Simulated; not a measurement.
## Run report: Cd16Te15O, geometry relaxation (part 1 of 3)

The run: geometry relaxation of Cd16Te15O (defect cell, 32 atoms in the cell). Method and program: DFT PBEsol, scalar-relativistic, plane waves, PAW, no spin polarisation.

The structure derives from a Materials Project entry. It belongs to a series of runs on one base structure; here: O_Te, charge +0, atoms relaxed at the host's cell.

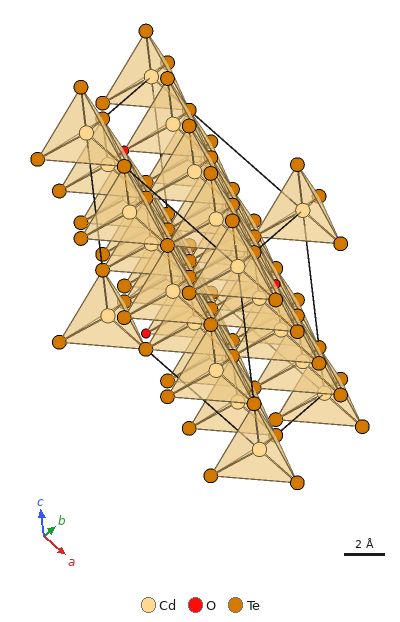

*The starting structure (polyhedral view of the cell of the calculation, seen slightly off an axis; polyhedra are completed across the faces of the cell). An atom can appear more than once, as a periodic image.*

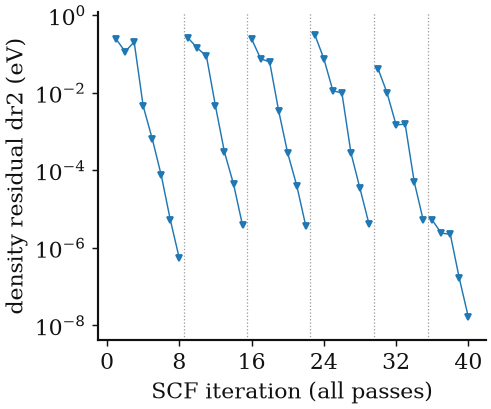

*Convergence of the self-consistent field: density residual dr2 against the SCF iteration. The dotted lines part the SCF passes of the relaxation: geometry steps, rejected trials and re-solves on a re-selected basis.*

The 6 passes take 5 to 8 iterations each, 40 in all.

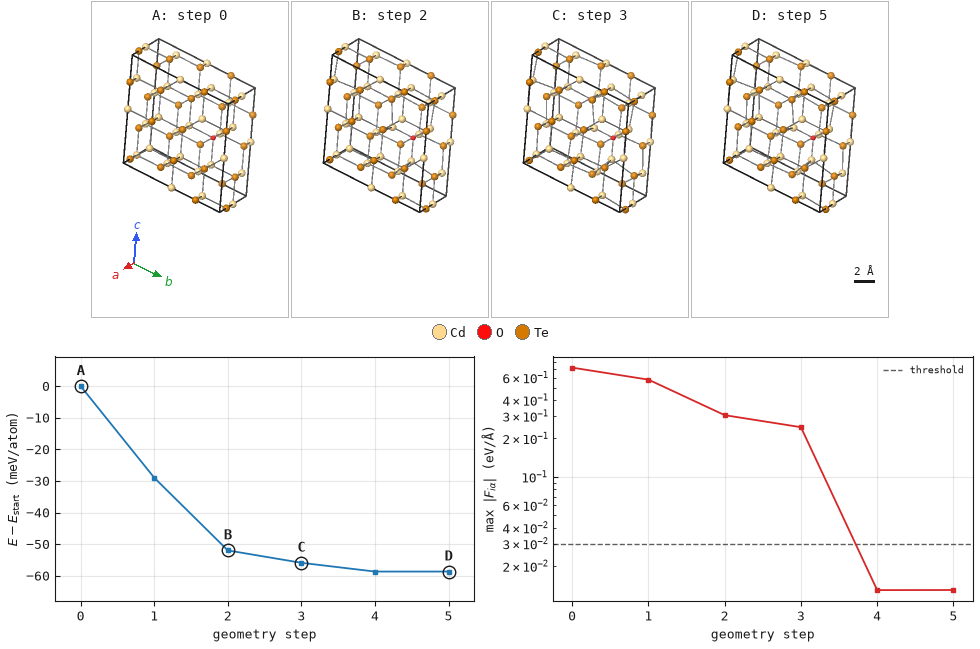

*Frames of the relaxation (ball-and-stick view of the cell of the calculation (origin shifted), seen slightly off an axis) above the curves, on which the letters mark them (the first geometry is step 0 here and step 1 in the log).*

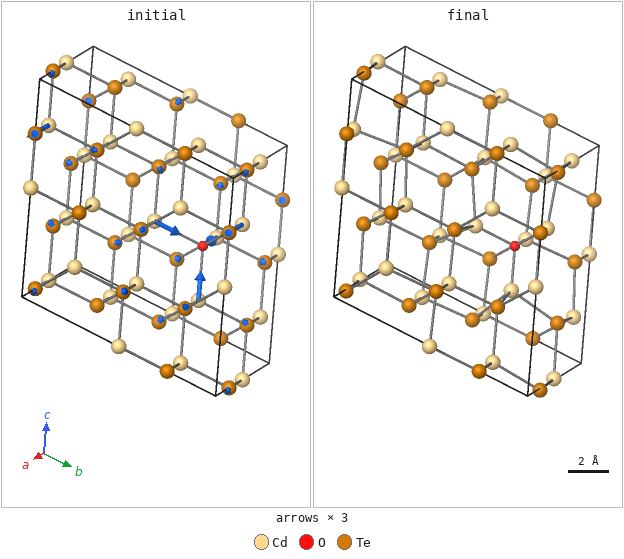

*Before (left) and after (right) the relaxation, at one scale (ball-and-stick view of the cell of the calculation (origin shifted), seen slightly off an axis). The blue arrows give the displacements, magnified 3 times.*

Over 5 geometry steps the energy falls by 58.7 meV per atom. The largest force component goes from 0.72 to 0.013 eV/Å. The largest moves, 0.52 Å, are those of Cd1, Cd10, Cd12 and Cd16. By element the largest moves are Cd 0.52 Å, Te 0.13 Å. O stays in place. The lattice vectors keep their values. Distances before and after: Cd10–O17 2.811 → 2.291 Å, Cd10–Te26 2.811 → 2.900 Å, Cd11–Te27 2.811 → 2.860 Å, Cd11–Te18 2.811 → 2.825 Å. Among the angles that change: Te26–Cd10–Te30 109.5° → 99.9°, Cd1–Te29–Cd13 109.5° → 119.0°, O17–Cd10–Te26 109.5° → 117.9°. (Atoms are counted from 1 in the order of the input.)

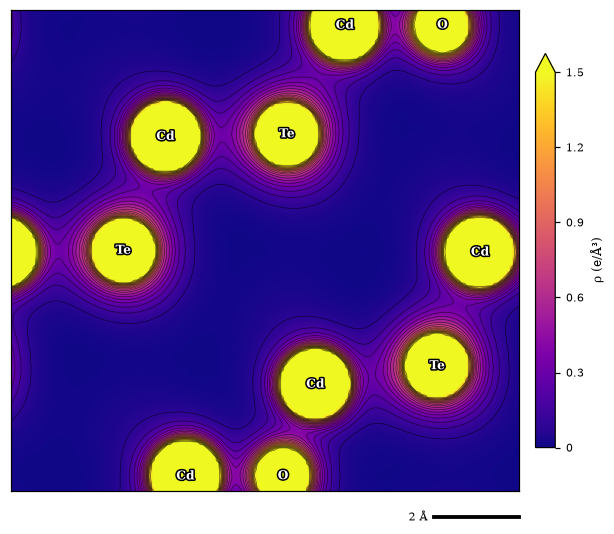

*Valence electron density on the (101̄) plane of the calculation cell.*

Cd–O (2.29 Å): the density is about 0.42 e/Å³ at the midpoint. Cd–Te (2.90 Å): ρ is about 0.3 e/Å³ halfway. Away from the nuclei the density in this plane falls to 0.005 e/Å³ at its lowest. The plotted fields are those of the smooth pseudo-waves, so they aren't physical inside the PAW spheres.

These pictures come from the run below.

The input
```yaml
crystal:
  lattice:
    - [-6.4910890995, 6.4910890995, -6.4910890995]
    - [6.4910890995, -6.4910890995, -6.4910890995]
    - [-6.4910890995, -6.4910890995, 6.4910890995]
  atoms:
    - { symbol: Cd, position: [0.0, 0.25, 0.75] }
    - { symbol: Cd, position: [0.75, 0.25, 1.0] }
    - { symbol: Cd, position: [0.5, 0.25, 0.25] }
    - { symbol: Cd, position: [0.25, 0.0, 0.75] }
    - { symbol: Cd, position: [0.25, 0.25, 0.5] }
    - { symbol: Cd, position: [1.0, 1.0, 1.0] }
    - { symbol: Cd, position: [0.75, 0.0, 0.25] }
    - { symbol: Cd, position: [0.5, 0.75, 0.75] }
    - { symbol: Cd, position: [0.5, 0.0, 0.5] }
    - { symbol: Cd, position: [0.25, 0.75, 1.0] }
    - { symbol: Cd, position: [0.0, 0.75, 0.25] }
    - { symbol: Cd, position: [0.75, 0.5, 0.75] }
    - { symbol: Cd, position: [0.75, 0.75, 0.5] }
    - { symbol: Cd, position: [0.5, 0.5, 1.0] }
    - { symbol: Cd, position: [0.25, 0.5, 0.25] }
    - { symbol: Cd, position: [0.0, 0.5, 0.5] }
    - { symbol: O, position: [0.0, 0.5, 0.75] }
    - { symbol: Te, position: [0.75, 0.5, 0.0] }
    - { symbol: Te, position: [0.5, 0.5, 0.25] }
    - { symbol: Te, position: [0.25, 0.25, 0.75] }
    - { symbol: Te, position: [0.25, 0.5, 0.5] }
    - { symbol: Te, position: [0.0, 0.25, 0.0] }
    - { symbol: Te, position: [0.75, 0.25, 0.25] }
    - { symbol: Te, position: [0.5, 0.0, 0.75] }
    - { symbol: Te, position: [0.5, 0.25, 0.5] }
    - { symbol: Te, position: [0.25, 0.0, 0.0] }
    - { symbol: Te, position: [0.0, 0.0, 0.25] }
    - { symbol: Te, position: [0.75, 0.75, 0.75] }
    - { symbol: Te, position: [0.75, 0.0, 0.5] }
    - { symbol: Te, position: [0.5, 0.75, 0.0] }
    - { symbol: Te, position: [0.25, 0.75, 0.25] }
    - { symbol: Te, position: [0.0, 0.75, 0.5] }
  host:
    lattice:
      - [0.0, 3.2455445498, 3.2455445498]
      - [3.2455445498, 0.0, 3.2455445498]
      - [3.2455445498, 3.2455445498, 0.0]
    atoms:
      - { symbol: Cd, position: [0.0, 0.0, 0.0] }
      - { symbol: Te, position: [0.25, 0.25, 0.25] }
basis:
  ecutwfc: 420
  xc_grid: 2
kpoints:
  mp_grid: { grid: [2, 2, 2], shift: [0.5, 0.5, 0.5] }
hamiltonian:
  xc: pbesol
scf:
  occupations: { method: gaussian, width: 0.02 }
output:
  forces: true
  stress: false
  eigenvalues: true
  charged_corrections: { defect_position: [0.0, 0.5, 0.75] }
  write_density: true
  write_potential: true
  elf: true
  volumetric_format: npy
relax:
  adjacent_minimum: "off"
  f_tol: 0.03
  max_steps: 40
```

Run as:
```bash
dft run input.yaml --threads 8 --pin off --max-ram 16384MiB --backend cpu --events-out ev --progress --plain --runs-dir out
```

Log
```
Engine: dft, aarch64-unknown-linux-gnu
Pseudopotentials: kind: paw
Pseudopotential: Cd, paw, valence charge 20, recommended cutoff 420 eV (normal), Cd.paw
Pseudopotential: O, paw, valence charge 6, recommended cutoff 420 eV (normal), O.paw
Pseudopotential: Te, paw, valence charge 16, recommended cutoff 420 eV (normal), Te.paw
Functional definition: PBEsol
  exchange = pbesol_x
  correlation = pbesol_c
Crystal: 32 atoms, lattice volume = 1093.988 Å³
Basis set: ecut = 420 eV, 21457 PW (Γ), exchange–correlation on 160×160×160 points (8 copies of the dense FFT grid, shifted against one another)
Bands: 340, of which v1, the nominal top of the filled ones, is band 283 counted from 1 (282 counted from 0)
Symmetry: 24 space group operations
Space group: I-43m (ITA 217), of the structure as read, at distance tolerance 1.0e-4 Å
k-points: 2 of 8 (time reversal used)
Non-local potential: Cd, projectors of the file, l = 0: 3, l = 1: 2, l = 2: 2, l = 3: 1
Non-local potential: O, projectors of the file, l = 0: 2, l = 1: 2, l = 2: 1
Non-local potential: Te, projectors of the file, l = 0: 2, l = 1: 2, l = 2: 2, l = 3: 2
PAW form: soft (Blöchl's): semilocal exchange-correlation on the pseudo side does not see the compensation charge
PAW frozen core: Cd, regenerated for the run's functional, and the local potential with it (the file was generated under x = pbe(κ = 0.804, μ = 0.2195149727645171), c = pbe(β = 0.06672455060314922))
PAW frozen core: O, regenerated for the run's functional, and the local potential with it (the file was generated under x = pbe(κ = 0.804, μ = 0.2195149727645171), c = pbe(β = 0.06672455060314922))
PAW frozen core: Te, regenerated for the run's functional, and the local potential with it (the file was generated under x = pbe(κ = 0.804, μ = 0.2195149727645171), c = pbe(β = 0.06672455060314922))
PAW one-centre angular grid: Cd, 590 points (default); XC on 64 Gauss nodes
PAW one-centre angular grid: O, 110 points (default); XC on 64 Gauss nodes
PAW one-centre angular grid: Te, 590 points (default); XC on 64 Gauss nodes
Initial density: superposition of atomic densities (neutral atoms: chi_scale 0, normalization atom), corrected by the library's trained network
Initial wavefunctions: pseudopotential atomic-orbital guess
Functional: x = pbesol(κ = 0.804, μ = 0.12345679012345678), c = pbesol(β = 0.046)
SCF iter   1: F=—  HF=-235036.633969 eV  |F-HF|=—  |Δ(HF+E_count)|=         —  Δρ=4.24e-3  dr2=2.46e-1  ethr=1.77e-3  ⟨swp⟩=6.0  Hψ=2420  notcnv=0  defer=33
preconditioner: auto → Resta (q_TF=auto, 2.445 Å⁻¹)  ε∞=4.0  [insulator: Δε(μ)=1.691 eV  Ē_g=10.936 eV  σ=0.020 eV  W_gap=1.00  n_scr=248 (ndim 8)  ℏωp=19.1 eV  f_vac=0.202  D(μ)=0.00/eV (n_scr^D=0)  ε∞_Penn≈4.0]
SCF iter   2: F=—  HF=-235036.581744 eV  |F-HF|=—  |Δ(HF+E_count)|=   5.22e-2  Δρ=2.53e-3  dr2=1.16e-1  ethr=4.34e-5  ⟨swp⟩=2.5  Hψ=1081  notcnv=0  defer=104
SCF iter   3: F=—  HF=-235036.588380 eV  |F-HF|=—  |Δ(HF+E_count)|=   6.64e-3  Δρ=3.90e-3  dr2=2.07e-1  ethr=2.05e-5  ⟨swp⟩=3.0  Hψ=878  notcnv=0  defer=104
SCF iter   4: F=—  HF=-235036.567790 eV  |F-HF|=—  |Δ(HF+E_count)|=   2.06e-2  Δρ=5.31e-4  dr2=4.57e-3  ethr=2.05e-5  ⟨swp⟩=2.0  Hψ=1080  notcnv=0  defer=104
SCF iter   5: F=—  HF=-235036.570034 eV  |F-HF|=—  |Δ(HF+E_count)|=   2.24e-3  Δρ=1.90e-4  dr2=6.58e-4  ethr=8.07e-7  ⟨swp⟩=2.0  Hψ=1014  notcnv=0  defer=104
SCF iter   6: F=—  HF=-235036.570325 eV  |F-HF|=—  |Δ(HF+E_count)|=   2.91e-4  Δρ=6.47e-5  dr2=7.53e-5  ethr=1.16e-7  ⟨swp⟩=2.0  Hψ=864  notcnv=0  defer=104
SCF iter   7: F=—  HF=-235036.570459 eV  |F-HF|=—  |Δ(HF+E_count)|=   1.34e-4  Δρ=2.17e-5  dr2=5.32e-6  ethr=3.98e-9  ⟨swp⟩=17.5  Hψ=6912  notcnv=0
SCF iter   8: F=-235036.570466 eV  HF=-235036.570466 eV  |F-HF|=1.48e-7  |Δ(HF+E_count)|=   6.43e-6  Δρ=7.96e-6  dr2=5.37e-7  ethr=9.40e-10  ⟨swp⟩=8.5  Hψ=5033  notcnv=0
SCF 1 converged in 8 iterations: F = -235036.570466 eV  dr2 = 5.37e-7
  greatest PAW one-centre occupation: 1.000 electrons in one spin orbital (limit 2), on the Cd atom at site 6 (counted from 0), in its partial waves of l = 0
relax step   1: F+E_penalty+E_count = -235036.57046578 eV  Δ(F+E_penalty+E_count) = +0.000e0 eV  max|allowed force component| = 7.192e-1 eV/Å  Δτ_max = 0.0000 Å  (8 SCF iters, dr2 threshold 2.25e-5 eV, accepted)
Initial density: handed on by an earlier stage of this run
Initial wavefunctions: those handed on with the density
iter 1 solved again at ethr=4.52e-5 eV; its pass at ethr=3.10e-3 eV (dr2=2.56e-1 eV) is discarded
SCF iter   1: F=—  HF=-235037.553557 eV  |F-HF|=—  |Δ(HF+E_count)|=         —  Δρ=4.59e-3  dr2=2.57e-1  ethr=4.52e-5  ⟨swp⟩=2.0  Hψ=2227  notcnv=0  defer=104
preconditioner: auto → Resta (q_TF=auto, 2.445 Å⁻¹)  ε∞=4.0  [insulator: Δε(μ)=1.733 eV  Ē_g=10.964 eV  σ=0.020 eV  W_gap=1.00  n_scr=248 (ndim 8)  ℏωp=19.1 eV  f_vac=0.190  D(μ)=0.00/eV (n_scr^D=0)  ε∞_Penn≈4.0]
SCF iter   2: F=—  HF=-235037.520268 eV  |F-HF|=—  |Δ(HF+E_count)|=   3.33e-2  Δρ=3.98e-3  dr2=1.43e-1  ethr=4.52e-5  ⟨swp⟩=3.0  Hψ=879  notcnv=0  defer=104
SCF iter   3: F=—  HF=-235037.508227 eV  |F-HF|=—  |Δ(HF+E_count)|=   1.20e-2  Δρ=2.28e-3  dr2=8.97e-2  ethr=2.53e-5  ⟨swp⟩=2.5  Hψ=1081  notcnv=0  defer=104
SCF iter   4: F=—  HF=-235037.496598 eV  |F-HF|=—  |Δ(HF+E_count)|=   1.16e-2  Δρ=4.72e-4  dr2=4.59e-3  ethr=1.58e-5  ⟨swp⟩=2.0  Hψ=874  notcnv=0  defer=104
SCF iter   5: F=—  HF=-235037.497263 eV  |F-HF|=—  |Δ(HF+E_count)|=   6.64e-4  Δρ=1.68e-4  dr2=2.95e-4  ethr=8.12e-7  ⟨swp⟩=2.0  Hψ=910  notcnv=0  defer=104
SCF iter   6: F=—  HF=-235037.497484 eV  |F-HF|=—  |Δ(HF+E_count)|=   2.22e-4  Δρ=6.13e-5  dr2=4.47e-5  ethr=5.20e-8  ⟨swp⟩=2.0  Hψ=864  notcnv=0  defer=104
SCF iter   7: F=-235037.497551 eV  HF=-235037.497548 eV  |F-HF|=2.75e-6  |Δ(HF+E_count)|=   6.37e-5  Δρ=1.61e-5  dr2=3.83e-6  ethr=5.71e-9  ⟨swp⟩=17.5  Hψ=6296  notcnv=0
SCF 2 converged in 7 iterations: F = -235037.497551 eV  dr2 = 3.83e-6
  greatest PAW one-centre occupation: 1.000 electrons in one spin orbital (limit 2), on the Cd atom at site 10 (counted from 0), in its partial waves of l = 0
relax step   2: F+E_penalty+E_count = -235037.49755077 eV  Δ(F+E_penalty+E_count) = -9.271e-1 eV  max|allowed force component| = 5.789e-1 eV/Å  Δτ_max = 0.1949 Å  (7 SCF iters, dr2 threshold 3.23e-5 eV, accepted)
SCF iter   1: F=—  HF=-235038.298712 eV  |F-HF|=—  |Δ(HF+E_count)|=         —  Δρ=4.79e-3  dr2=2.47e-1  ethr=5.36e-4  ⟨swp⟩=5.0  Hψ=1528  notcnv=0  defer=99
preconditioner: auto → Resta (q_TF=auto, 2.445 Å⁻¹)  ε∞=4.0  [insulator: Δε(μ)=1.497 eV  Ē_g=10.947 eV  σ=0.020 eV  W_gap=1.00  n_scr=248 (ndim 8)  ℏωp=19.1 eV  f_vac=0.188  D(μ)=0.00/eV (n_scr^D=0)  ε∞_Penn≈4.0]
SCF iter   2: F=—  HF=-235038.249222 eV  |F-HF|=—  |Δ(HF+E_count)|=   4.95e-2  Δρ=3.07e-3  dr2=7.66e-2  ethr=4.36e-5  ⟨swp⟩=2.5  Hψ=999  notcnv=0  defer=105
SCF iter   3: F=—  HF=-235038.241315 eV  |F-HF|=—  |Δ(HF+E_count)|=   7.91e-3  Δρ=1.93e-3  dr2=6.28e-2  ethr=1.35e-5  ⟨swp⟩=2.5  Hψ=874  notcnv=0  defer=105
SCF iter   4: F=—  HF=-235038.232386 eV  |F-HF|=—  |Δ(HF+E_count)|=   8.93e-3  Δρ=4.54e-4  dr2=3.43e-3  ethr=1.11e-5  ⟨swp⟩=2.0  Hψ=872  notcnv=0  defer=105
SCF iter   5: F=—  HF=-235038.233117 eV  |F-HF|=—  |Δ(HF+E_count)|=   7.31e-4  Δρ=1.58e-4  dr2=2.79e-4  ethr=6.06e-7  ⟨swp⟩=2.0  Hψ=903  notcnv=0  defer=105
SCF iter   6: F=—  HF=-235038.233278 eV  |F-HF|=—  |Δ(HF+E_count)|=   1.60e-4  Δρ=5.99e-5  dr2=4.06e-5  ethr=4.93e-8  ⟨swp⟩=2.0  Hψ=1117  notcnv=0  defer=105
SCF iter   7: F=-235038.233329 eV  HF=-235038.233327 eV  |F-HF|=2.00e-6  |Δ(HF+E_count)|=   4.92e-5  Δρ=1.69e-5  dr2=3.70e-6  ethr=3.70e-9  ⟨swp⟩=17.5  Hψ=6482  notcnv=0
SCF 3 converged in 7 iterations: F = -235038.233329 eV  dr2 = 3.70e-6
  greatest PAW one-centre occupation: 1.000 electrons in one spin orbital (limit 2), on the Cd atom at site 14 (counted from 0), in its partial waves of l = 0
relax step   3: F+E_penalty+E_count = -235038.23332871 eV  Δ(F+E_penalty+E_count) = -7.358e-1 eV  max|allowed force component| = 3.049e-1 eV/Å  Δτ_max = 0.1989 Å  (7 SCF iters, dr2 threshold 2.09e-5 eV, accepted)
```

Time and hardware: the PBEsol relaxation behind this (32 atoms in its input) took 1.9 min of wall time on 8 threads of Arm Neoverse V2, with a peak memory of 3.5 GiB. The machine was shared with other jobs. The program was a development build.
